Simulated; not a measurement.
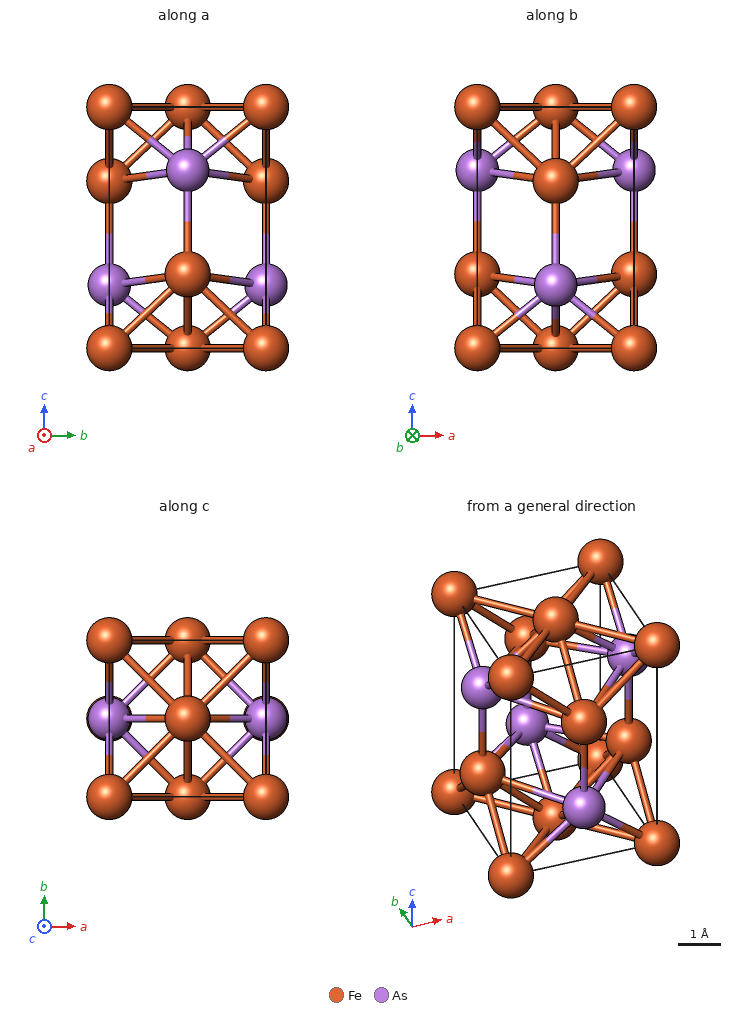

The image is a ball-and-stick drawing of a crystal, viewed along the a axis, along the b axis, along the c axis and from a general direction. Thin lines show the conventional unit cell, with boundary atoms drawn in all their periodic places.

Size of the cell: a = 3.82 Å, b = 3.82 Å, c = 5.88 Å, α = 90.00°, β = 90.00°, γ = 90.00°.

Question: Which compound is drawn?

Answer: Fe$_{2}$As. The cell holds 4 Fe, 2 As, counting shared atoms by their share.

Question: Which of the 230 space groups is it?

Answer: P4/nmm (No. 129), with Fe on 2a, Fe on 2c and As on 2c.

Question: What is the topology of the bonding, in broad terms?

Answer: The bonds build a three-dimensional framework.

It goes back to a structure based on an entry of the Crystallography Open Database. The cell was then strained or its atoms displaced on purpose. It was set up as input for a calculation with the program.

The PBE fixed-volume relaxation behind this (6 atoms in its input) was stopped at its time limit after 5.1 min of wall time on 2 threads of Arm Neoverse V1, with a peak memory of 0.88 GiB. The host was shared, and the program was a development build.
